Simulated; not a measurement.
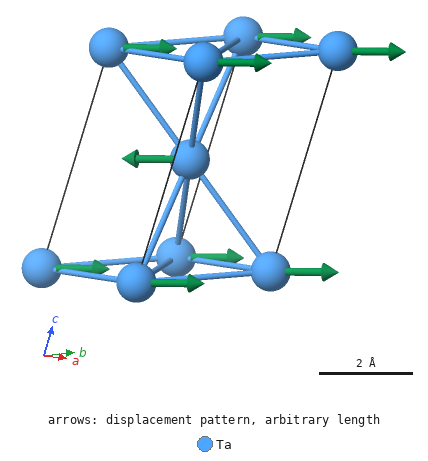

The lowest mode of crystalline Ta, space group Fm-3m (No. 225), at the zone centre of a doubled cell. The green arrows are the displacements of the atoms (eigenvector over the root of the mass), of arbitrary overall length and sign. Style: ball-and-stick. Shown: the cell of the calculation, from a free direction.

These are results of an electronic-structure code, DFT r2SCAN, scalar-relativistic, plane waves, PAW, not measurements. Settings: plane-wave cutoff 500 eV; k-point mesh 24 × 24 × 24; occupations gaussian; smearing width 0.15 eV; no spin polarisation.

Q: Is the structure stable against all modes at this point?

A: Yes: this softest mode has a real frequency, and so have all others here. That speaks for this wave vector alone: the rest of the zone isn't judged here. This is a doubly degenerate mode (one member of the set is drawn) at 43 cm⁻¹, the lowest level (the three translations aside). All motion is along [1 1 0] of the drawn cell; atoms of one kind move against one another, with no net shift of their sublattice. It changes sign from one half of the doubled cell to the other: it belongs to the zone boundary, q = (0, 0, 1/2) in the reciprocal vectors of the undoubled cell.

Timing: the r2SCAN phonon run behind this took 12 min of wall time on 2 threads of AMD EPYC (Zen 3), with a peak memory of 3.5 GiB. Launch command: `dft run input.yaml --threads 2 --pin off --max-ram 5120MiB --backend cpu --events-out ev --progress --plain --runs-dir out`. The host was shared with other jobs. The program was a development build.
